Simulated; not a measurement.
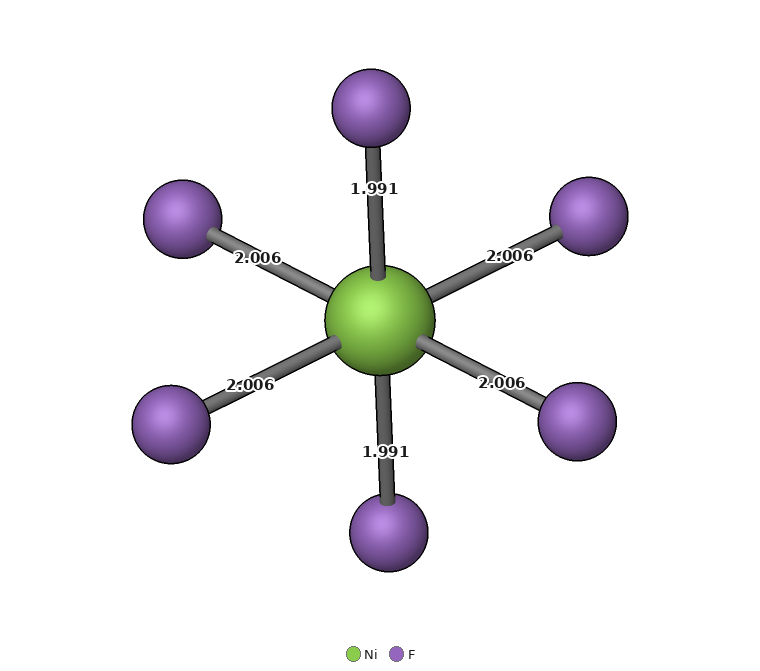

The surroundings of site Ni1 (at 0.000, 0.000, 0.000) in NiF₂ (P4_2/mnm), with bond lengths in Å.

Source of the atomic positions: the geometry relaxed with DFT, PAW plane waves, r2scan.

```
F Ni
1.0
     4.64819    0.00000    0.00000
     0.00000    4.64819    0.00000
     0.00000    0.00000    3.06204
F Ni
4 2
Direct
  0.30289 0.30289 0.00000
  0.19711 0.80289 0.50000
  0.69711 0.69711 0.00000
  0.80289 0.19711 0.50000
  0.00000 0.00000 0.00000
  0.50000 0.50000 0.50000
```

Bond valence s = exp((R0 − d)/b), R0 fitted to published crystal structures with b = 0.37 Å; R0 in Å: Ni2+–F 1.592.

Question: Calculate the bond-valence sum of Ni1 from the bonds drawn.

Answer: 2 × 0.340 + 4 × 0.327 = 1.99 v.u., against a formal valence of 2: a close match.

Question: And over the whole structure?

Answer:
```tsv
site	x, y, z	formal valence	bond-valence sum	difference
F1	0.303, 0.303, 0.000	−1	1.02	0.02
Ni1	0.000, 0.000, 0.000	+2	2.04	0.04
```

These sums include all anions within 5 Å. The global instability index (root mean square of the differences over all atoms) is 0.03 v.u.: little strain.

The run behind this (12 atoms in its input) took 10 min (wall time) on 2 threads of Intel Xeon 6975P-C (Granite Rapids). The command was `dft run input.yaml --threads 2 --pin off --max-ram 4096MiB --backend cpu --events-out ev --progress --plain --runs-dir out`. The host was shared, and the program was a development build.
